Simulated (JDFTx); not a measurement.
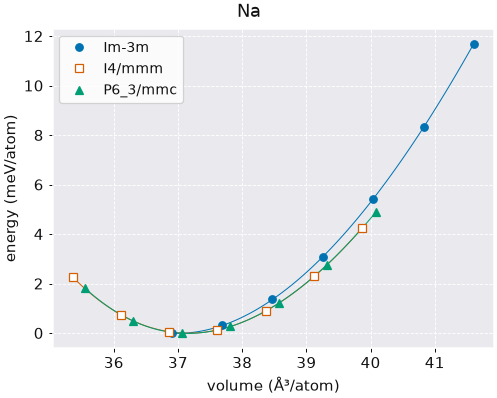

Plotted: energy against volume, with one curve for each structure, for Na. Each energy curve has its own zero, so the curves don't rank the structures.

Method: plane-wave DFT, no spin polarisation; energies at scaled volumes of the given cell, shape and fractions fixed, counted from the fit's minimum, third-order Birch-Murnaghan fit (JDFTx 1.7.0 (patched build)). Level: PBE.

occupations Fermi–Dirac; smearing width 0.05 eV; potentials PseudoDojo SR PBE 0.5 standard; wave cutoff 1197 eV.

Settings that differ: Im-3m: density cutoff 4790 eV, k mesh 9×9×9; I4/mmm: density cutoff 4790 eV, k mesh 10×10×10; P6_3/mmc: density cutoff 9580 eV, k mesh 8×8×5.

Give the values behind the plot as a table.

Im-3m:
```tsv
volume (Å³/atom)	energy (meV/atom)
36.90	0.00
37.69	0.32
38.47	1.37
39.26	3.09
40.04	5.43
40.83	8.31
41.61	11.70
```

I4/mmm:
```tsv
volume (Å³/atom)	energy (meV/atom)
35.36	2.27
36.11	0.75
36.86	0.06
37.61	0.13
38.37	0.89
39.12	2.29
39.87	4.25
```

P6_3/mmc:
```tsv
volume (Å³/atom)	energy (meV/atom)
35.54	1.83
36.30	0.50
37.06	-0.01
37.81	0.29
38.57	1.22
39.33	2.76
40.08	4.88
```

Limits of the calculation: the fit and the printed pressures may not fully agree, or the minimum may lie near the end of the range (Im-3m).
